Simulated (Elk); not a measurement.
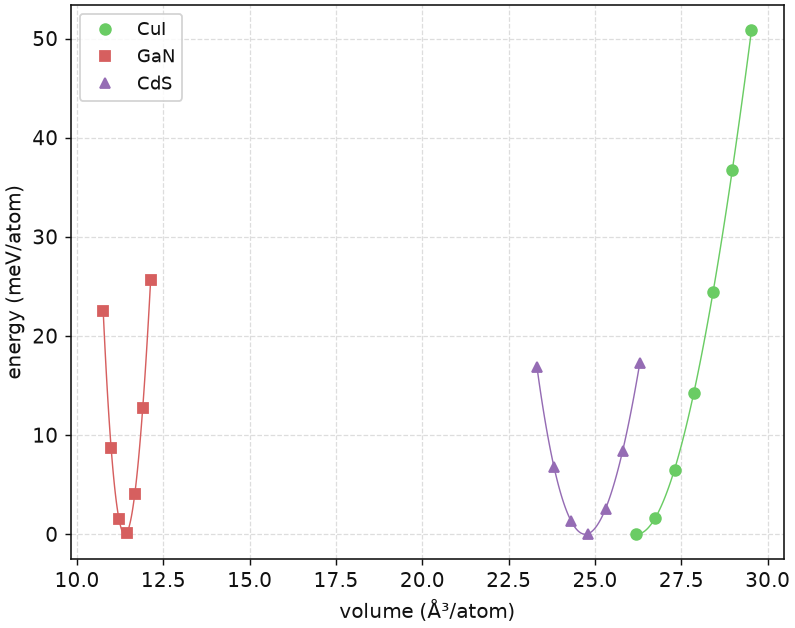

**Figure.** Energy against volume, with one curve for each compound, for CdS, CuI and GaN (all in space group F-43m (No. 216)).

Settings that differ: CuI: k mesh 8×8×8; GaN: k mesh 10×10×10; CdS: k mesh 8×8×8.

The fitted equilibrium volumes, smallest first, are GaN 11.385, CdS 24.716, CuI 26.207 Å³/atom. The fitted bulk moduli, smallest first, are CuI 49.9, CdS 61.4, GaN 188.3 GPa.

Method: all-electron LAPW DFT, no spin polarisation; energies at scaled volumes of the given cell, shape and fractions fixed, counted from the fit's minimum, third-order Birch-Murnaghan fit (Elk 11.2.3 (patched build)). Level: PBEsol.

```csv
setting,value
occupations,Fermi–Dirac
smearing width,0.05 eV
potentials,APW+lo converged
```

Keep in mind: the fit and the printed pressures may not fully agree, or the minimum may lie near the end of the range (CuI).

Timing: 3 timed runs behind this (inputs of 2 atoms) took 14 to 20 min of wall time each, on 2 to 4 threads of various AMD EPYC, Arm Neoverse and Intel Xeon processors. The hosts were shared, so the times are rough.
